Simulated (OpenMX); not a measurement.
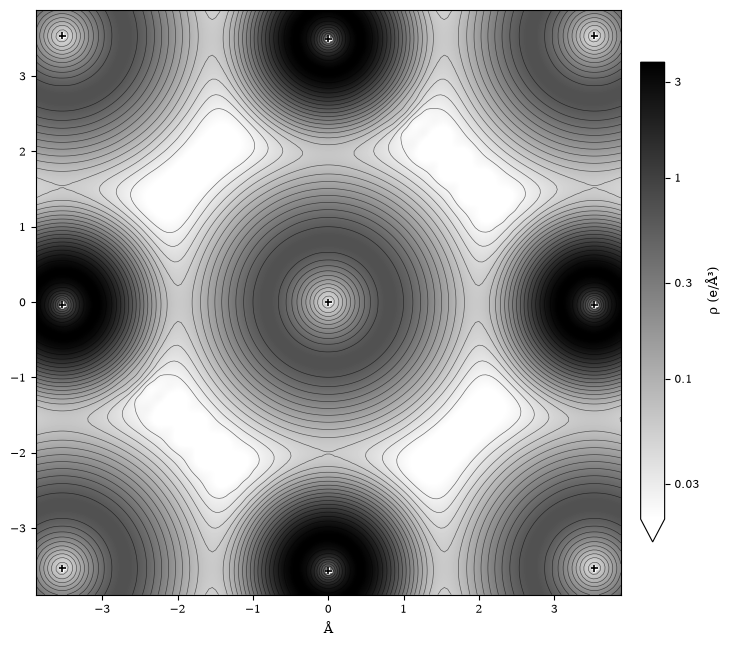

The valence pseudo-density on a plane through atoms (crosses mark nuclei in the plane).

The calculation used Kohn-Sham DFT of a periodic cell, PBE, OpenMX 2013 PBE set (OpenMX).

Candidates:
A. NbRu, a = 3.00 Å, b = 3.00 Å, c = 3.38 Å, α = 90.00°, β = 90.00°, γ = 90.00°. Space group P1; changed on purpose from its base cell (atoms moved at random by about 0.05 A); not relaxed (largest force 0.6 eV/Å); computed pressure about 20 GPa in this cell.
B. KI, a = 5.00 Å, b = 7.07 Å, c = 5.00 Å, α = 90.00°, β = 90.00°, γ = 90.00°. Space group Imm2; changed on purpose from its base cell (atom 2 moved by [0.0, 0.0354, 0.0354] A).
C. BaTiO₃, a = 3.83 Å, b = 5.45 Å, c = 5.69 Å, α = 90.00°, β = 90.00°, γ = 90.00°. Space group Amm2; not relaxed (largest force 0.4 eV/Å); computed pressure about 22 GPa in this cell.

Question: Which candidate gave the map?

Answer: Candidate B: KI on the (101̄) plane of the conventional cell, which holds I and K. K–I (3.50 Å): ρ is about 0.09 e/Å³ halfway, with its minimum of 0.06 e/Å³ about 1.5 Å from K. K–I (3.57 Å): the density is about 0.08 e/Å³ at the midpoint, with its minimum of 0.06 e/Å³ about 1.6 Å from K.

Wall-clock times: PBE single point (2 runs, 2 atoms), 67 s to 2.1 min each; PBE band structure (5 atoms), 6.5 min. They ran on one thread of Arm Neoverse V1. Launch command of the longest: `openmx BaTiO3.dat -nt 1 > BaTiO3.std`. Each time covers all that its run computed. The hosts were shared with other jobs.
